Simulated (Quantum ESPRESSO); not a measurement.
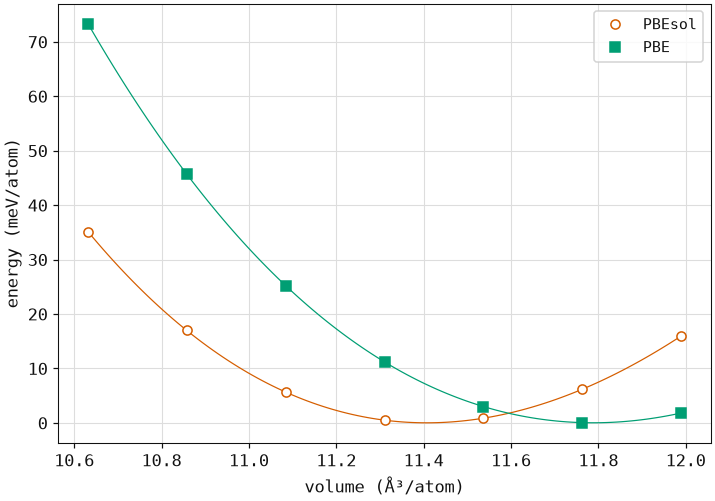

The plot gives the computed energy against volume, with one curve for each functional, for GaN (space group P6_3mc).

Computed with Quantum ESPRESSO 7.5: plane-wave DFT, no spin polarisation; energies at scaled volumes of the given cell, shape and fractions fixed, counted from the fit's minimum, third-order Birch-Murnaghan fit. All runs: no spin polarisation.

k mesh 10×10×5; occupations Fermi–Dirac; smearing width 0.05 eV; wave cutoff 612.3 eV; density cutoff 4898 eV.

Settings that differ: PBEsol: potentials GBRV-1.5-PBEsol; PBE: potentials GBRV-1.5-PBE.

Give the values behind the plot as a table.

PBEsol:
| volume (Å³/atom) | energy (meV/atom) |
| --- | --- |
| 10.63 | 35.14 |
| 10.86 | 16.97 |
| 11.08 | 5.66 |
| 11.31 | 0.50 |
| 11.54 | 0.82 |
| 11.76 | 6.17 |
| 11.99 | 15.91 |

PBE:
| volume (Å³/atom) | energy (meV/atom) |
| --- | --- |
| 10.63 | 73.31 |
| 10.86 | 45.67 |
| 11.08 | 25.21 |
| 11.31 | 11.21 |
| 11.54 | 2.97 |
| 11.76 | 0.05 |
| 11.99 | 1.77 |

Note: the atomic fractions, and in a volume scan the shape, are frozen while scaling, which makes layered, chain and framework solids too stiff.

Wall-clock times with 4 atoms in the input: PBEsol single point (7 runs), 36 to 48 s each; PBE single point (7 runs), 36 to 48 s each; PBEsol equation of state, 4.5 min; PBE equation of state, 4.5 min. They ran on one thread of Arm Neoverse V1. Launch command: `OMP_NUM_THREADS=1 pw.x -in pw.in > pw.out`. Each time covers all that its run computed. The hosts were shared, so the times are rough.
